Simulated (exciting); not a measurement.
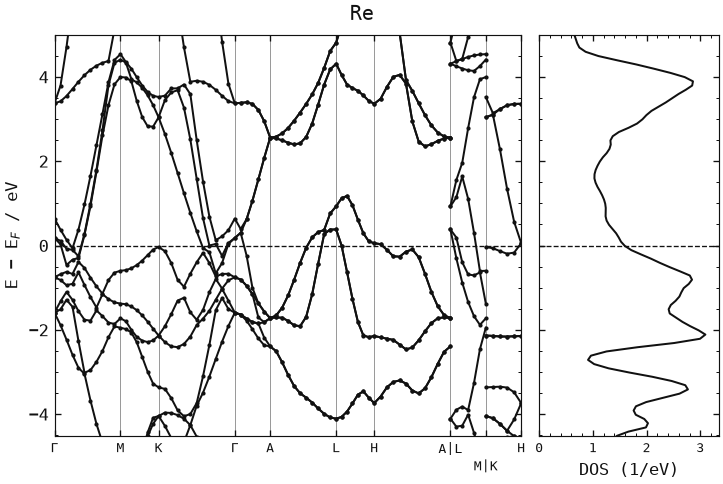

Band structure and density of states. Energies are counted from the Fermi level.

Which Bravais lattice do the labels of the path belong to?

Answer. A hexagonal (primitive) lattice: the path Γ–M–K–Γ–A–L–H–A|L–M|K–H runs through the special points of its Brillouin zone.

System: hcp Re, space group P6_3/mmc (No. 194), 2 atoms in the cell.

Space group P6_3/mmc (No. 194). a = 2.761 Å, b = 2.761 Å, c = 4.458 Å, α = 90.00°, β = 90.00°, γ = 120.00°
```csv
atom,site,symmetry,x,y,z
Re,2c,-6m2,0.6667,0.3333,0.7500
```

exciting sodium; PBEsol, all-electron LAPW+lo, shipped species files, valence relativity iora*, no spin polarisation, no spin-orbit coupling, 11×11×6 k mesh, Fermi-Dirac smearing of 0.05 eV.

Does this material conduct, going by its bands?

Answer. A metal: bands cross the Fermi level along this path.

What is the density of states at the Fermi level?

Answer. The density of states at the Fermi level is about 1.6 per eV and cell (mean within 0.25 eV), or 0.82 per atom.

Spin-orbit coupling is left out, which matters for Re. Bands are joined in order of energy, so crossings between the computed points show as kinks or gaps.

Run time: the PBEsol band structure behind this (2 atoms in its input) took 2.1 min (wall time) on one thread of Arm Neoverse V2. Launch command: `OMP_NUM_THREADS=1 exciting_smp`. The host was shared, so the time is rough.
